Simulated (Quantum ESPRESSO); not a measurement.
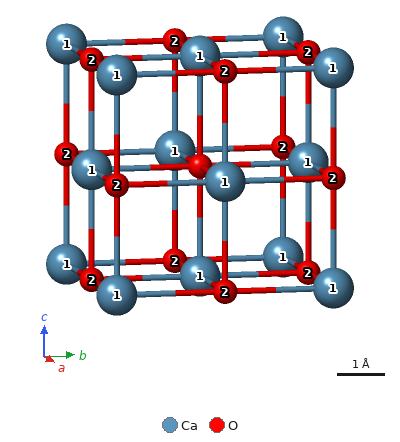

The input geometry (ball-and-stick view of the cell 4 times as large as that of the calculation, set on its symmetry axes, seen slightly off an axis; atoms are numbered from 1 in the order of the input). An atom can appear more than once, as a periodic image.

## CaO: band-structure run

- system: CaO (2 atoms in the cell)
- method: Kohn-Sham DFT of a periodic cell, M06L, SG15 PBE 1.2 (Quantum ESPRESSO 7.5)

The structure derives from a Materials Project entry. The run did not end well.

### The input
```
&CONTROL
  calculation = 'scf'
  prefix = 'pwscf'
  outdir = './tmp'
  pseudo_dir = './pseudo'
  tprnfor = .true.
  tstress = .true.
  disk_io = 'low'
/
&SYSTEM
  ibrav = 0
  A = 3.39914106
  nat = 2
  ntyp = 2
  ecutwfc = 88
  nbnd = 14
  input_dft = 'XC-000I-000I-000I-000I-203L-233L'
  occupations = 'smearing'
  smearing = 'fd'
  degauss = 0.00367493
  nosym = .true.
/
&ELECTRONS
  conv_thr = 1d-08
  electron_maxstep = 120
  mixing_beta = 0.5
/
ATOMIC_SPECIES
Ca    40.0780 Ca_ONCV_PBE-1.2.upf
O     15.9990 O_ONCV_PBE-1.2.upf
CELL_PARAMETERS alat
   0.0000000000    0.7071067819    0.7071067819
   0.7071067819    0.0000000000    0.7071067819
   0.7071067819    0.7071067819    0.0000000000
ATOMIC_POSITIONS alat
Ca     0.0000000000    0.0000000000    0.0000000000
O      0.7071067819    0.7071067819    0.7071067819
K_POINTS automatic
8 8 8 0 0 0
```

Machine: 1 thread of Arm Neoverse V1, 24 GiB of memory available, shared host.

Launched with:
```bash
OMP_NUM_THREADS=1 pw.x -in pw.in > pw.out
```

### The program's output
```
This program is part of the open-source Quantum ESPRESSO suite
     for quantum simulation of materials; please cite
         "P. Giannozzi et al., J. Phys.:Condens. Matter 21 395502 (2009);
         "P. Giannozzi et al., J. Phys.:Condens. Matter 29 465901 (2017);
         "P. Giannozzi et al., J. Chem. Phys. 152 154105 (2020);
          URL
     in publications or presentations arising from this work. More details at

     IMPORTANT: XC functional enforced from input :
     Exchange-correlation= XC-000I-000I-000I-000I-203L-233L
                           (   0   0   0   0   0 203 233)
     Any further DFT definition will be discarded
     Please, verify this is what you really want

     G-vector sticks info
     --------------------
     sticks:   dense  smooth     PW     G-vecs:    dense   smooth      PW
     Sum        1003    1003    313                20827    20827    3527

     Using Slab Decomposition

     bravais-lattice index     =            0
     lattice parameter (alat)  =       6.4234  a.u.
     unit-cell volume          =     187.4084 (a.u.)^3
     number of atoms/cell      =            2
     number of atomic types    =            2
     number of electrons       =        16.00
     number of Kohn-Sham states=           14
     kinetic-energy cutoff     =      88.0000  Ry
     charge density cutoff     =     352.0000  Ry
     scf convergence threshold =      1.0E-08
     mixing beta               =       0.5000
     number of iterations used =            8  plain     mixing
     Exchange-correlation= XC-000I-000I-000I-000I-203L-233L
                           (   0   0   0   0   0 203 233)

     celldm(1)=   6.423446  celldm(2)=   0.000000  celldm(3)=   0.000000
     celldm(4)=   0.000000  celldm(5)=   0.000000  celldm(6)=   0.000000

     crystal axes: (cart. coord. in units of alat)
               a(1) = (   0.000000   0.707107   0.707107 )
               a(2) = (   0.707107   0.000000   0.707107 )
               a(3) = (   0.707107   0.707107   0.000000 )

     reciprocal axes: (cart. coord. in units 2 pi/alat)
               b(1) = ( -0.707107  0.707107  0.707107 )
               b(2) = (  0.707107 -0.707107  0.707107 )
               b(3) = (  0.707107  0.707107 -0.707107 )

     PseudoPot. # 1 for Ca read from file:
     Ca_ONCV_PBE-1.2.upf
     Pseudo is Norm-conserving, Zval = 10.0
     Generated using ONCVPSP code by D. R. Hamann
     Using radial grid of  602 points,  6 beta functions with:
                l(1) =   0
                l(2) =   0
                l(3) =   1
                l(4) =   1
                l(5) =   2
                l(6) =   2

     PseudoPot. # 2 for O  read from file:
     O_ONCV_PBE-1.2.upf
     Pseudo is Norm-conserving, Zval =  6.0
     Generated using ONCVPSP code by D. R. Hamann
     Using radial grid of  602 points,  4 beta functions with:
                l(1) =   0
                l(2) =   0
                l(3) =   1
                l(4) =   1

     atomic species   valence    mass     pseudopotential
     Ca               10.00    40.07800     Ca( 1.00)
     O                 6.00    15.99900     O ( 1.00)

     No symmetry found

   Cartesian axes

     site n.     atom                  positions (alat units)
         1        Ca     tau(   1) = (   0.0000000   0.0000000   0.0000000  )
         2        O      tau(   2) = (   0.7071068   0.7071068   0.7071068  )

     number of k points=   260  Fermi-Dirac smearing, width (Ry)=  0.0037

     Number of k-points >= 100: set verbosity='high' to print them.

     Dense  grid:    20827 G-vectors     FFT dimensions: (  40,  40,  40)

     WARNING: libxc functional with ID  203 depends
      on external parameters: check the user_guide of
      QE if you need to modify them or to check their
      default values.

     WARNING: libxc functional with ID  233 depends
      on external parameters: check the user_guide of
      QE if you need to modify them or to check their
      default values.

     Initial potential from superposition of free atoms

     starting charge      15.7951, renormalised to      16.0000
     Starting wfcs are random

     Self-consistent Calculation

     iteration #  1     ecut=    88.00 Ry     beta= 0.50
     Davidson diagonalization with overlap
     ethr =  1.00E-02,  avg # of iterations = 10.3

     total energy              =    -106.06977782 Ry
     estimated scf accuracy    <      15.71973744 Ry

     iteration #  2     ecut=    88.00 Ry     beta= 0.50
     Davidson diagonalization with overlap
     ethr =  1.00E-02,  avg # of iterations =  1.0

     total energy              =    -106.08875208 Ry
     estimated scf accuracy    <       2.75658318 Ry

     iteration #  3     ecut=    88.00 Ry     beta= 0.50
     Davidson diagonalization with overlap
     ethr =  1.00E-02,  avg # of iterations =  1.0

     total energy              =    -106.08985268 Ry
     estimated scf accuracy    <       0.82622675 Ry

     iteration #  4     ecut=    88.00 Ry     beta= 0.50
     Davidson diagonalization with overlap
     ethr =  5.16E-03,  avg # of iterations =  1.0

     total energy              =    -106.10288025 Ry
     estimated scf accuracy    <       0.00779822 Ry

     iteration #  5     ecut=    88.00 Ry     beta= 0.50
     Davidson diagonalization with overlap
     ethr =  4.87E-05,  avg # of iterations =  3.3

     total energy              =    -106.10353129 Ry
     estimated scf accuracy    <       0.00883397 Ry

     iteration #  6     ecut=    88.00 Ry     beta= 0.50
     Davidson diagonalization with overlap
     ethr =  4.87E-05,  avg # of iterations =  2.0

     total energy              =    -106.10390612 Ry
     estimated scf accuracy    <       0.00012235 Ry

     iteration #  7     ecut=    88.00 Ry     beta= 0.50
     Davidson diagonalization with overlap
     ethr =  7.65E-07,  avg # of iterations =  2.7

     total energy              =    -106.10417961 Ry
     estimated scf accuracy    <       0.00000617 Ry

     iteration #  8     ecut=    88.00 Ry     beta= 0.50
     Davidson diagonalization with overlap
     ethr =  3.86E-08,  avg # of iterations =  2.8

     total energy              =    -106.10420941 Ry
     estimated scf accuracy    <       0.00001653 Ry

     iteration #  9     ecut=    88.00 Ry     beta= 0.50
     Davidson diagonalization with overlap
     ethr =  3.86E-08,  avg # of iterations =  2.1

     total energy              =    -106.10422078 Ry
     estimated scf accuracy    <       0.00000473 Ry

     iteration # 10     ecut=    88.00 Ry     beta= 0.50
     Davidson diagonalization with overlap
     ethr =  2.96E-08,  avg # of iterations =  2.0

     total energy              =    -106.10422110 Ry
     estimated scf accuracy    <       0.00000010 Ry

     iteration # 11     ecut=    88.00 Ry     beta= 0.50
     Davidson diagonalization with overlap
     ethr =  6.06E-10,  avg # of iterations =  2.0

     End of self-consistent calculation

     Number of k-points >= 100: set verbosity='high' to print the bands.

     the Fermi energy is     8.6329 ev

!    total energy              =    -106.10422108 Ry
     estimated scf accuracy    <          2.0E-09 Ry
     smearing contrib. (-TS)   =      -0.00000000 Ry
     internal energy E=F+TS    =    -106.10422108 Ry

     The total energy is F=E-TS. E is the sum of the following terms:
     one-electron contribution =     -26.36782989 Ry
     hartree contribution      =      20.93047072 Ry
     xc contribution           =     -17.63087629 Ry
     ewald contribution        =     -83.03598561 Ry

     convergence has been achieved in  11 iterations

     Forces acting on atoms (cartesian axes, Ry/au):

     atom    1 type  1   force =     0.00000025   -0.00000002   -0.00000007
     atom    2 type  2   force =    -0.00000025    0.00000002    0.00000007

     Total force =     0.000000     Total SCF correction =     0.000000
     SCF correction compared to forces is large: reduce conv_thr to get better values

     Computing stress (Cartesian axis) and pressure
```

### Outcome

| quantity | value |
| --- | --- |
| outcome | stopped at the time limit |
| space group (tolerance 0.01 Å) | Fm-3m (225) |
| wall time | 9.6 min |
| peak memory | 0.2 GiB |

### Diagnosis

The run was cut off by its time limit, so the output is incomplete. Further notes kept with the run: potentials made for another functional. Notes on the run: SCF correction compared to forces is large. Points of doubt noted for this run: potentials made for another functional.
